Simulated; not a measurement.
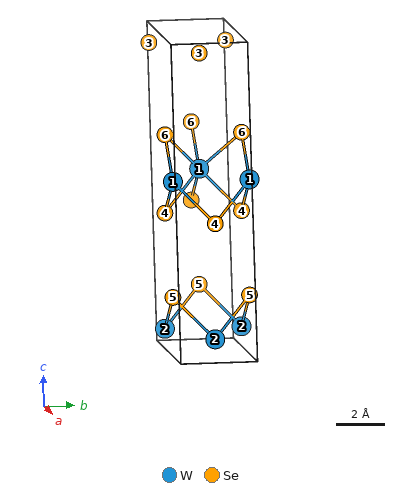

The input geometry (ball-and-stick view of the cell 2 times as large as that of the calculation, set on its symmetry axes, seen slightly off an axis; atoms are numbered from 1 in the order of the input). An atom can appear more than once, as a periodic image. Near neighbours in the periodic cell (some may lie outside the picture): W has 6 Se at 2.19 to 2.74 Å; Se has 3 W at 2.19 to 2.74 Å.

**WSe2: single-point calculation**

WSe2 (Cm, 6 atoms in the cell), computed with DFT, PBEsol, plane waves, PAW, no spin polarisation.

The structure derives from an entry of the Crystallography Open Database. Some settings of this run were made unusual or wrong on purpose. Figures and captions count atoms from 1; the log counts them from 0 in places.

**The program's output**
```
Engine: dft, x86_64-unknown-linux-gnu
Pseudopotentials: kind: paw
Pseudopotential: W, paw, valence charge 14, recommended cutoff 420 eV (normal), W.paw
Pseudopotential: Se, paw, valence charge 16, recommended cutoff 420 eV (normal), Se.paw
Functional definition: PBEsol
  exchange = pbesol_x
  correlation = pbesol_c
Crystal: 6 atoms, lattice volume = 122.514 Å³
Basis set: ecut = 420 eV, 2451 PW (Γ), exchange–correlation on 48×48×180 points (8 copies of the dense FFT grid, shifted against one another)
Bands: 56, of which v1, the nominal top of the filled ones, is band 46 counted from 1 (45 counted from 0)
Symmetry: 2 space group operations
Space group: Cm (ITA 8), of the structure as read, at distance tolerance 5.0e-5 Å
k-points: 50 of 162 (time reversal used)
Non-local potential: W, projectors of the file, l = 0: 3, l = 1: 2, l = 2: 2, l = 3: 1
Non-local potential: Se, projectors of the file, l = 0: 2, l = 1: 2, l = 2: 3, l = 3: 1
PAW form: soft (Blöchl's): semilocal exchange-correlation on the pseudo side does not see the compensation charge
PAW frozen core: W, regenerated for the run's functional, and the local potential with it (the file was generated under x = pbe(κ = 0.804, μ = 0.2195149727645171), c = pbe(β = 0.06672455060314922))
PAW frozen core: Se, regenerated for the run's functional, and the local potential with it (the file was generated under x = pbe(κ = 0.804, μ = 0.2195149727645171), c = pbe(β = 0.06672455060314922))
PAW one-centre angular grid: W, 590 points (default); XC on 64 Gauss nodes
PAW one-centre angular grid: Se, 590 points (default); XC on 64 Gauss nodes
Initial density: superposition of atomic densities (neutral atoms: chi_scale 0, normalization atom), corrected by the library's trained network
Initial wavefunctions: pseudopotential atomic-orbital guess
Functional: x = pbesol(κ = 0.804, μ = 0.12345679012345678), c = pbesol(β = 0.046)
SCF iter   1: F=—  HF=-42211.836946 eV  |F-HF|=—  |Δ(HF+E_count)|=         —  Δρ=5.95e-3  dr2=9.46e-2  ethr=1.77e-3  ⟨swp⟩=5.0  Hψ=8580  notcnv=0  defer=385
preconditioner: auto → Resta (q_TF=auto, 2.601 Å⁻¹)  ε∞=6.0  [insulator: Δε(μ)=0.086 eV  Ē_g=8.979 eV  n_scr=46 (ndim 8)  ℏωp=20.1 eV  f_vac=0.061  ε∞_Penn≈6.0]
SCF iter   2: F=—  HF=-42211.828717 eV  |F-HF|=—  |Δ(HF+E_count)|=   8.23e-3  Δρ=2.94e-3  dr2=9.05e-3  ethr=1.03e-4  ⟨swp⟩=2.0  Hψ=3507  notcnv=0  defer=390
SCF iter   3: F=—  HF=-42211.828392 eV  |F-HF|=—  |Δ(HF+E_count)|=   3.25e-4  Δρ=1.65e-3  dr2=2.64e-3  ethr=9.84e-6  ⟨swp⟩=2.0  Hψ=3375  notcnv=0  defer=400
SCF iter   4: F=—  HF=-42211.828588 eV  |F-HF|=—  |Δ(HF+E_count)|=   1.96e-4  Δρ=7.43e-4  dr2=5.88e-4  ethr=2.87e-6  ⟨swp⟩=2.5  Hψ=4614  notcnv=0  defer=377
SCF iter   5: F=—  HF=-42211.828574 eV  |F-HF|=—  |Δ(HF+E_count)|=   1.36e-5  Δρ=1.75e-4  dr2=6.48e-5  ethr=6.39e-7  ⟨swp⟩=2.1  Hψ=3812  notcnv=0  defer=212
SCF iter   6: F=—  HF=-42211.828580 eV  |F-HF|=—  |Δ(HF+E_count)|=   5.40e-6  Δρ=5.36e-5  dr2=6.96e-6  ethr=7.04e-8  ⟨swp⟩=2.1  Hψ=3425  notcnv=0  defer=117
SCF iter   7: F=—  HF=-42211.828580 eV  |F-HF|=—  |Δ(HF+E_count)|=   6.16e-7  Δρ=2.24e-5  dr2=8.85e-7  ethr=7.56e-9  ⟨swp⟩=2.0  Hψ=4588  notcnv=0  defer=117
SCF iter   8: F=-42211.828581 eV  HF=-42211.828581 eV  |F-HF|=5.02e-8  |Δ(HF+E_count)|=   6.51e-7  Δρ=6.26e-6  dr2=5.99e-8  ethr=1.09e-10  ⟨swp⟩=10.2  Hψ=14069  notcnv=0
SCF 1 converged in 8 iterations: F = -42211.828581 eV  dr2 = 5.99e-8
  greatest PAW one-centre occupation: 1.000 electrons in one spin orbital (limit 2), on the Se atom at site 2 (counted from 0), in its partial waves of l = 2
```

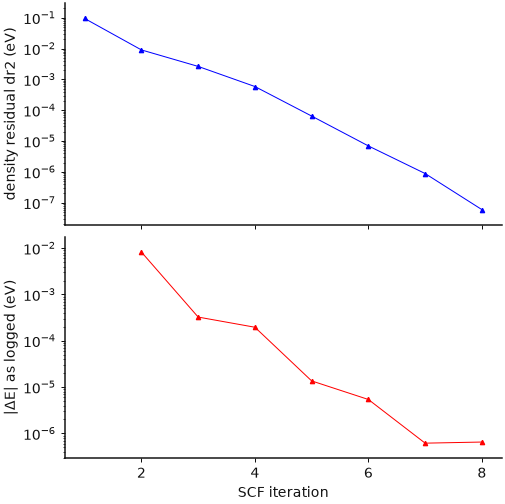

Convergence of the self-consistent field: density residual dr2 and size of the energy change against the SCF iteration. The residual falls at every step.

```
SCF converged after 8 iterations
Free energy (F): -42211.828581 eV
Harris-Foulkes:  -42211.828581 eV  (|F-HF|=5.02e-8)
Internal energy: -42211.828581 eV  (E = F + TS)
E sigma→0 (E₀):  -42211.828581 eV
Fermi energy:    13.374724 eV
--- Per-component energies (eV) ---
  E_band       = -1710.905120
  E_kinetic    = 1383.408113
  E_local      = -11783.884072  (includes V_loc(G=0)·N_el)
  E_nonlocal   = -2361.007083
  E_hartree    = 5654.874654
  E_xc         = -946.836391
  E_vxc        = -873.665947  (∫ρ·V_xc dr)
  E_paw        = -24345.026324  (= ΣΔE_a)
  E_vpaw       = 614.494974  (= ΣTr[D̂ρ^β])
  E_aug_tail   = -0.002546  (compensation charges beyond the density's cutoff)
  E_ewald      = -9817.832319
  E_core_change = 4.477386  (= ΣΔE_core)
  E_smearing   = -0.000000  (= −TS)
  E_closure    = -0.000000  (closes the sum)
  Σ components = -42211.828581   (vs F -42211.828581, Δ=0.00e0)
--- Forces (eV/Å), atoms counted from 1 ---
  atom   1  W     -0.00307736    -0.00177671    -0.00703419
  atom   2  W      3.20553273     1.85071519     3.21070586
  atom   3  Se    -3.74404752    -2.16162684    -3.48456243
  atom   4  Se    -0.00298073    -0.00172093    -0.02666708
  atom   5  Se     0.55365391     0.31965223     0.28313733
  atom   6  Se    -0.00907798    -0.00524117     0.02444979
  max |Σ_I F_I| component: 2.93e-5 eV/Å
--- Stress (GPa, compression-positive) ---
        4.640137       3.907954       9.491913
        3.907954       0.127620       5.480159
        9.491913       5.480158       8.009439
  P = ⅓ Tr σ = 4.2591 GPa (42.591 kbar)
--- Band table (eV; the first three rows and the last of 50) ---
  k-point 0: bands = ["-61.4973", "-61.4291", "-35.4058", "-35.4031", "-35.3500", "-35.3260", "-35.3215", "-35.1838", "-35.1823", "-35.1812", "-35.1811", "-35.1797", "-35.1797", "-35.1656", "-35.1597", "-35.1535", "-35.1534", "-35.1518", "-35.1508", "-35.1508", "-35.1419", "-35.1384", "-25.8696", "-25.8000", "-25.6597", "-25.6439", "-25.6432", "-25.5282", "-2.6724", "-2.4641", "-1.4711", "-1.1263", "5.5568", "6.4881", "8.7222", "9.6199", "9.7614", "10.0399", "10.0400", "11.0291", "11.2002", "11.2002", "11.3826", "11.9494", "11.9795", "12.6610", "14.0049", "14.2131", "15.4183", "15.4201", "15.6045", "15.6059", "16.1355", "16.1539", "17.4264", "18.8184"]
  k-point 1: bands = ["-61.4973", "-61.4291", "-35.4058", "-35.4031", "-35.3500", "-35.3260", "-35.3215", "-35.1838", "-35.1823", "-35.1812", "-35.1811", "-35.1797", "-35.1797", "-35.1656", "-35.1597", "-35.1535", "-35.1534", "-35.1518", "-35.1508", "-35.1508", "-35.1419", "-35.1384", "-25.8696", "-25.8000", "-25.6597", "-25.6439", "-25.6432", "-25.5282", "-2.6118", "-2.5476", "-1.3334", "-1.2445", "5.9487", "5.9549", "9.0564", "9.7613", "9.8982", "10.0399", "10.0401", "10.2471", "11.1997", "11.1998", "11.4259", "11.9802", "12.3246", "12.5479", "14.0118", "14.2141", "15.4219", "15.4228", "15.5909", "15.5954", "16.1531", "16.1638", "17.5316", "18.7568"]
  k-point 2: bands = ["-61.4960", "-61.4277", "-35.4057", "-35.4028", "-35.3500", "-35.3258", "-35.3216", "-35.1837", "-35.1818", "-35.1811", "-35.1806", "-35.1798", "-35.1792", "-35.1657", "-35.1598", "-35.1536", "-35.1535", "-35.1516", "-35.1511", "-35.1509", "-35.1416", "-35.1381", "-25.8723", "-25.7939", "-25.6736", "-25.6649", "-25.6503", "-25.5509", "-2.4818", "-2.2771", "-1.3656", "-1.0403", "5.8082", "6.7205", "8.4431", "9.4849", "9.4939", "9.6308", "10.2244", "10.5531", "10.8909", "10.9903", "11.2766", "11.6453", "11.9496", "12.5388", "13.6626", "14.3986", "15.0329", "15.1027", "15.3660", "15.6038", "15.7302", "16.2784", "18.3080", "19.5705"]
  k-point 49: bands = ["-61.4857", "-61.4171", "-35.4033", "-35.4022", "-35.3507", "-35.3241", "-35.3212", "-35.1825", "-35.1811", "-35.1804", "-35.1793", "-35.1766", "-35.1753", "-35.1653", "-35.1613", "-35.1552", "-35.1543", "-35.1526", "-35.1515", "-35.1490", "-35.1396", "-35.1359", "-26.0286", "-25.8844", "-25.7456", "-25.7209", "-25.6916", "-25.6066", "-0.6464", "-0.3954", "-0.2031", "-0.1474", "5.6789", "6.0940", "7.0551", "7.4973", "8.1016", "8.4147", "9.1655", "9.2640", "9.4607", "10.0105", "10.2888", "10.3375", "11.7645", "11.9387", "14.6011", "14.8393", "14.9678", "15.3627", "16.0214", "16.1627", "16.3996", "16.9973", "17.2620", "18.3432"]
```

This output came from the following input.

**Input file**
```yaml
crystal:
  lattice:
    - [-3.2711504052, 0.0, 0.0]
    - [-1.6355752026, -2.8328993505, 0.0]
    - [-2.0446325608, -1.1804691594, 13.2206689562]
  atoms:
    - { symbol: W, position: [0.0986062233, 0.0986062233, 0.5633] }
    - { symbol: W, position: [0.6402895567, 0.6402895567, 0.0633] }
    - { symbol: Se, position: [-0.0569837983, -0.0569837983, 0.9366861811] }
    - { symbol: Se, position: [0.484699535, 0.484699535, 0.4366861811] }
    - { symbol: Se, position: [0.254196245, 0.254196245, 0.1899138189] }
    - { symbol: Se, position: [0.3791795783, 0.3791795783, 0.6899138189] }
basis:
  ecutwfc: 420
kpoints:
  mp_grid: { grid: [9, 9, 2] }
hamiltonian:
  xc: pbesol
scf:
  occupations: { method: fixed }
  max_iter: 50
output:
  forces: true
  eigenvalues: true
  stress: true
```

Run as:
```bash
dft run input.yaml --threads 2 --pin off --max-ram 5120MiB --backend cpu --events-out ev --progress --plain --runs-dir out
```

**Outcome**

- outcome: converged
- space group (tolerance 0.01 Å): Cm (8)
- electrons treated: 92
- free energy: −42211.8286 eV
- Fermi energy: 13.375 eV
- gap on the k-point mesh: none (metallic)
- pressure: 4.26 GPa
- largest force (length of the vector): 5.553 eV/Å
- hardware: 2 threads of AMD EPYC (Zen 3), 64 GiB of memory available, shared host
- wall time: 20 s (CPU time 39 s)
- peak memory: 0.58 GiB

**Remarks**

This input holds a deliberate fault: fixed occupations whatever the gap (`scf.occupations`). It hardly changed the energy here: the run converged to that of the sound run within 1 meV per atom. Warnings of the run: filled and empty bands overlap.
